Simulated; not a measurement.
## Run report: HfV₂, band-structure calculation (part 1 of 2)

The run: band-structure calculation of HfV₂ (Fd-3m, 6 atoms in the cell). Method and program: DFT PBE, spin-orbit coupling, plane waves, PAW.

The structure derives from an entry of the Crystallography Open Database.

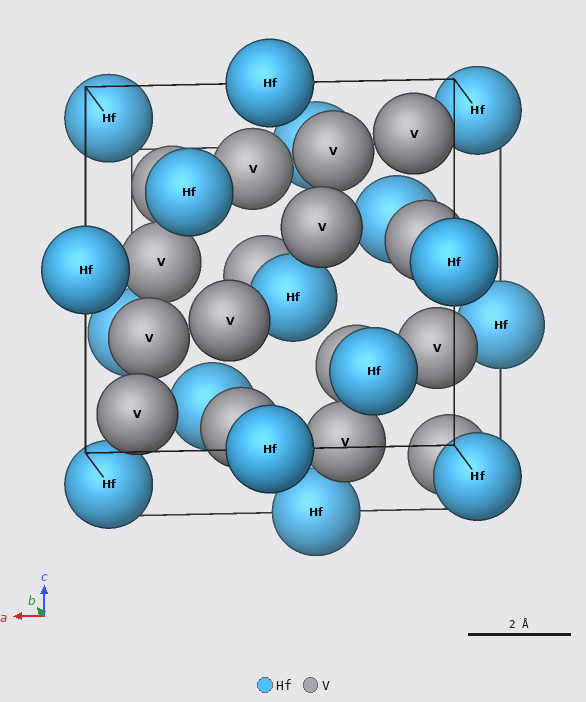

The input geometry (spheres-only view of the cell 4 times as large as that of the calculation, set on its symmetry axes, seen at an oblique angle). An atom can appear more than once, as a periodic image.

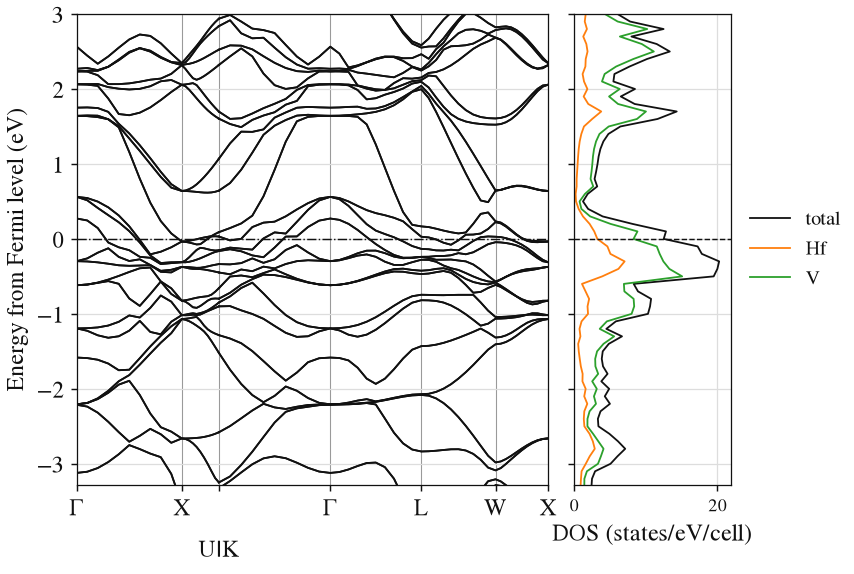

Band structure along Γ–X–U|K–Γ–L–W–X and density of states (projected on Löwdin-orthogonalised atomic shells), with energies from the Fermi level. Bands cross the Fermi level: a metal at this level of theory.

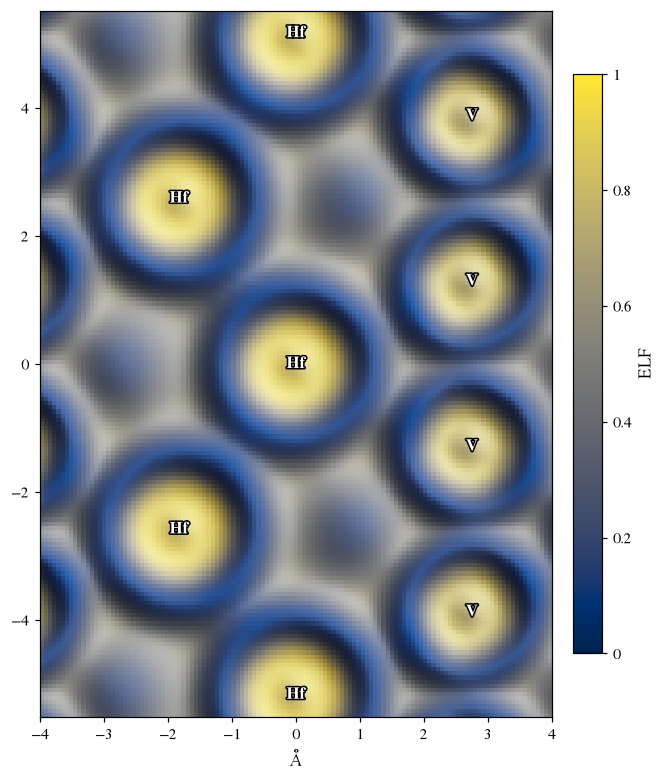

ELF on the (011) plane of the conventional cell. The section cuts through Hf and V sites. V–V (2.58 Å): the ELF is about 0.25 at the midpoint; no shared electron pair. Hf–V (3.03 Å): the ELF is about 0.30 at the midpoint; no shared electron pair. Hf–Hf (3.17 Å): the ELF is about 0.20 at the midpoint (no localised pair between them).5. The strong features right at Hf and V lie inside the PAW spheres (semicore, d or f shells) and say nothing about bonding. In a PAW calculation such maps are meaningful between the atoms, not at the nuclei.

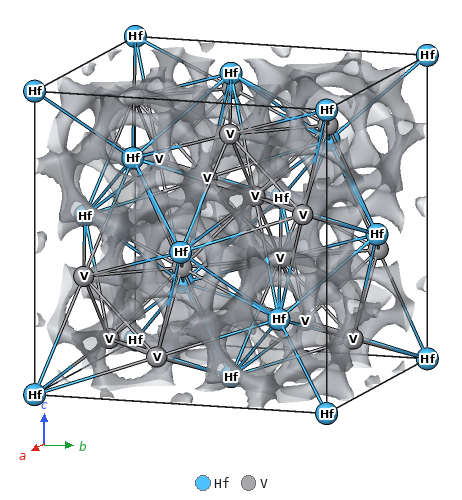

Isosurface of the electron localisation function at 0.45 (grey), seen slightly off an axis. Core shells and regions of very low density are left out. Sticks mark near contacts. The outline is the cell set on symmetry axes. Values along some short contacts: V–V (2.58 Å): the ELF is about 0.25 at the midpoint (no shared electron pair). Hf–V (3.03 Å): the ELF is about 0.30 at the midpoint (no shared electron pair).

These pictures come from the run below.

Input:
```yaml
crystal:
  lattice:
    - [0.0, 3.6547451014, 3.6547451014]
    - [3.6547451014, 0.0, 3.6547451014]
    - [3.6547451014, 3.6547451014, 0.0]
  atoms:
    - { symbol: Hf, position: [0.5, 0.5, 0.5] }
    - { symbol: Hf, position: [0.75, 0.75, 0.75] }
    - { symbol: V, position: [0.125, 0.125, 0.125], spin: 0.05, spin_axis: [0.0, 0.0, 1.0] }
    - { symbol: V, position: [0.625, 0.125, 0.125], spin: 0.05, spin_axis: [0.0, 0.0, 1.0] }
    - { symbol: V, position: [0.125, 0.125, 0.625], spin: 0.05, spin_axis: [0.0, 0.0, 1.0] }
    - { symbol: V, position: [0.125, 0.625, 0.125], spin: 0.05, spin_axis: [0.0, 0.0, 1.0] }
basis:
  ecutwfc: 420
  ecutrho_ratio: 4
kpoints:
  mp_grid: { grid: [8, 8, 8] }
  band_path:
    path:
      - [[0.0, 0.0, 0.0], [0.5, 0.0, 0.5], [0.625, 0.25, 0.625]]
      - [[0.375, 0.375, 0.75], [0.0, 0.0, 0.0], [0.5, 0.5, 0.5], [0.5, 0.25, 0.75], [0.5, 0.0, 0.5]]
    npoints: 10
hamiltonian:
  xc: pbe
scf:
  occupations: { method: gaussian, width: 0.05 }
  lower_state_search: "off"
  n_extra_bands: 64
output:
  forces: true
  stress: true
  eigenvalues: true
  populations: true
  dos: { projected: true, de: 0.02, nscf_kmesh: { grid: [12, 12, 12] } }
  bader: false
  write_density: true
  write_potential: true
  elf: true
  volumetric_format: npy
magnetization:
  noncollinear: true
  spin_orbit: true
checkpoint:
  read: start.run
  write: ck
  compress: false
  write_wavefunctions: false
  write_every: 100000
```

Launched with:
```bash
dft run input.yaml --threads 4 --pin off --max-ram 7168MiB --backend cpu --events-out ev --progress --plain --runs-dir out
```

The program's output:
```
Warning: output.stress: scf.convergence.dr2_threshold = 1e-7 eV (the SCF's general default) is looser than the 6e-10 eV advised for a printed stress (1e-10 eV for each atom of the cell: 6). What an SCF threshold leaves in a stress goes as its square root, and in the free energy as the threshold itself, and one threshold admits the most on a small cell: of the crystals measured, under no hybrid functional and no lock of the moments, on runs that ended without the residual-converged pass, on stresses that held no estimate of that error, the worst erred by over 100 MPa in a component at 1e-7 eV an atom and by under 5 at 1e-10. Set scf.convergence.dr2_threshold to 6e-10 eV or tighter. The threshold is an SCF's pass mark: one that does not reach it within its budget of iterations ends unconverged, or closes short of it on a stop that the run arms, and scf.convergence.dr2_threshold's page says what that costs each kind of run
scf.n_extra_bands = 64 over 104 filled bands (N_el = 104.0): the run solves 168 bands
Engine: dft, x86_64-unknown-linux-gnu
Pseudopotentials: kind: paw_fr
Pseudopotential: Hf, paw_fr, valence charge 26, recommended cutoff 420 eV (normal), Hf.paw#standard-fr
Pseudopotential: V, paw_fr, valence charge 13, recommended cutoff 420 eV (normal), V.paw#standard-fr
Functional definition: PBE
  parameter kappa = 0.804
  parameter beta = 0.06672455060314922
  exchange = pbe_x(kappa = kappa, mu = beta*pi^2/3)
  correlation = pbe_c(beta = beta)
Crystal: 6 atoms, lattice volume = 97.634 Å³
Basis set: ecut = 420 eV, 1917 PW (Γ), exchange–correlation on 72×72×72 points (8 copies of the dense FFT grid, shifted against one another)
Bands: 168, of which v1, the nominal top of the filled ones, is band 104 counted from 1 (103 counted from 0)
Symmetry: 8 space group operations + 8 with time reversal
Magnetic group: BNS 141.557 (UNI 1217), of the structure as read, at distance tolerance 4.6e-5 Å
k-points: 59 of 512 (time reversal used)
Projection manifold: j_resolved (fully-relativistic pseudo-atomic orbitals)
Non-local potential: Hf, projectors of the file, l = 0: 3, l = 1: 4, l = 2: 4, l = 3: 6
Non-local potential: V, projectors of the file, l = 0: 3, l = 1: 4, l = 2: 6, l = 3: 2
PAW form: soft (Blöchl's): semilocal exchange-correlation on the pseudo side does not see the compensation charge
PAW one-centre angular grid: Hf, 590 points (default); XC on 64 Gauss nodes
PAW one-centre angular grid: V, 590 points (default); XC on 64 Gauss nodes
Initial density: read from a saved state, or passed on in memory by an earlier SCF of this step, an earlier step, the calling program or the single point that the run made first
Stability of the state it starts from, as read at its close in the noncollinear treatment: not read negative (Ritz values of 1 − χ₀K, real part plus size of imaginary part, from 0.037 to 0.045, by its mixing steps under the symmetry group of the SCF that read it)
Starting moments: Σ|m| = 0.2 μB on 4 of 6 sites; this step starts from the density that it was given
Initial wavefunctions: pseudopotential atomic-orbital guess
Functional: x = pbe(κ = 0.804, μ = 0.2195149727645171), c = pbe(β = 0.06672455060314922)
iter 1 solved again at ethr=4.77e-8 eV; its pass at ethr=3.10e-3 eV (dr2=4.96e-5 eV) is discarded
SCF iter   1: F=—  HF=-43129.864255 eV  |F-HF|=—  |Δ(HF+E_count)|=         —  Δρ=5.88e-7  dr2=7.67e-11  dr2_m=7.92e-11  ethr=4.77e-8  |M|=5.74e-4 ∫|m|=5.80e-4 μB  |m|>n=0.0e0 m-floor=0.0e0 τ_xc=6.7e-10 mc-row=0.0e0  β_m=0.30  ⟨swp⟩=5.0  Hψ=70930  notcnv=0
eigensolver tolerance schedule: the retry pair's looser diagonalisation over-reported the residual by 646783.96 of it (diagonalisation noise at an unbounded share of the residual, at the tolerance the schedule requests for it); recorded, not acted on — ethr = c·dr2/N_el stays at c = 1.0e-1
preconditioner: auto → Kerker (q_TF=auto, 2.757 Å⁻¹)  [metal: Δε(μ)=0.006 eV  Ē_g=15.181 eV  σ=0.050 eV  W_gap=0.07  n_scr=26 (ndim 8)  ℏωp=30.1 eV  f_vac=0.000  D(μ)=12.90/eV (n_scr^D=180)]
spin=Noncollinear: Kerker preconditioning applied to the charge; magnetization (m_x, m_y, m_z) channels mix plain (no charge-response kernel on spin).
SCF iter   2: F=-43129.864256 eV  HF=-43129.864256 eV  |F-HF|=7.28e-11  |Δ(HF+E_count)|=   6.84e-7  Δρ=5.35e-7  dr2=5.49e-12  dr2_m=6.56e-11  ethr=1.00e-12  |M|=5.63e-4 ∫|m|=5.69e-4 μB  |m|>n=0.0e0 m-floor=0.0e0 τ_xc=5.5e-10 mc-row=0.0e0  ⟨swp⟩=11.3  Hψ=56266  notcnv=0
WARN: the starting moments were not kept: the SCF closed with an absolute magnetisation of 5.6e-4 μB, where they sum to 0.2 μB in size (4 sites). That is at most 0.1 of that sum. Measured as dr2_m measures the in/out step, that magnetisation stands 2.2e-8 eV from none, at or under the dr2_threshold of 1.0e-7 eV: it is no larger than a step whose dr2_m would equal this threshold. The system may hold no moment; this SCF shows only that its start led to no more than that. This SCF took its magnetisation from a saved state (the deck's checkpoint.read, a session's seed or a resume), or from the single point or search that the run made first, and not from the starting moments. Where the run's atoms have moved since that state, how it is taken is a key of its own (checkpoint.density_extrapolation: follow_atoms, where typed, takes the whole of its magnetisation to them with its atoms, but for some exceptions; the density_extrapolation keyword of a session's seed is the same key). To be rid of a resumed run's state, run its deck in a fresh run directory. To be rid of the state of a single point that the run made first, give starting moments in the input or, where a deck that gives them still makes one, type scf.lower_state_search: off. To try another start, run it without that state.
SCF 1 converged in 2 iterations: F = -43129.864256 eV  dr2 = 5.49e-12
  greatest PAW one-centre occupation: 1.000 electrons in one spin orbital (limit 2), on the V atom at site 5 (counted from 0), in its partial waves of l = 0
NSCF: frozen V_eff on 62 k-points
NSCF: frozen V_eff on 163 k-points
SCF converged after 2 iterations
Magnetization: |M| = 0.0006 μB,  M = (-0.0000, -0.0000, +0.0006) μB
Absolute magnetization: 0.0006 μB (∫|m|, with the PAW one-centre terms)
  site 0: m = (-0.0000, +0.0000, +0.0000) μB, |m| = 0.0000 μB  (R = 1.25 Å)
  site 1: m = (-0.0000, -0.0000, +0.0000) μB, |m| = 0.0000 μB  (R = 1.25 Å)
  site 2: m = (-0.0000, -0.0000, +0.0001) μB, |m| = 0.0001 μB  (R = 1.07 Å)
  site 3: m = (+0.0000, -0.0000, +0.0001) μB, |m| = 0.0001 μB  (R = 1.07 Å)
  site 4: m = (+0.0000, +0.0000, +0.0001) μB, |m| = 0.0001 μB  (R = 1.07 Å)
  site 5: m = (-0.0000, +0.0000, +0.0001) μB, |m| = 0.0001 μB  (R = 1.07 Å)
Free energy (F): -43129.864256 eV
Harris-Foulkes:  -43129.864256 eV  (|F-HF|=7.28e-11)
Internal energy: -43129.848127 eV  (E = F + TS)
E sigma→0 (E₀):  -43129.856191 eV
Entropy (-TS):   -0.016129 eV (-2.688 meV/atom)
Fermi energy:    17.861375 eV
--- Per-component energies (eV) ---
  E_band       = -484.348127
  E_kinetic    = 2195.322588
  E_local      = -13845.248793  (includes V_loc(G=0)·N_el)
  E_nonlocal   = -2670.580058
  E_hartree    = 6489.455583
  E_xc         = -1121.360763
  E_vxc        = -1193.817027  (∫ρ·V_xc dr)
  E_paw        = -18345.333404  (= ΣΔE_a)
  E_vpaw       = 2051.062977  (= ΣTr[D̂ρ^β])
  E_aug_tail   = 0.001053  (compensation charges beyond the density's cutoff)
  E_ewald      = -15832.104333
  E_smearing   = -0.016129  (= −TS)
  E_closure    = 0.000000  (closes the sum)
  Σ components = -43129.864256   (vs F -43129.864256, Δ=0.00e0)
--- Forces (eV/Å), atoms counted from 1 ---
  atom   1  Hf    -0.00000000     0.00000000     0.00000000
  atom   2  Hf    -0.00000000     0.00000000     0.00000000
  atom   3  V     -0.00000000     0.00000000     0.00000000
  atom   4  V     -0.00000000    -0.00000000    -0.00000000
  atom   5  V     -0.00000000     0.00000000     0.00000000
  atom   6  V     -0.00000000    -0.00000000     0.00000000
  max |Σ_I F_I| component: 3.47e-18 eV/Å
--- Stress (GPa, compression-positive) ---
       -0.027338       0.000000      -0.000000
        0.000000      -0.027338      -0.000000
        0.000000       0.000000      -0.027338
  P = ⅓ Tr σ = -0.0273 GPa (-0.273 kbar)
--- Band table (eV; the first three rows and the last of 59) ---
```

The run behind this (6 atoms in its input, 2 SCF iterations) took 4.8 min on 4 threads of Intel Xeon Platinum 8259CL (Skylake/Cascade Lake), with a peak memory of 3.7 GiB. The host was shared with other jobs. The program was a development build.
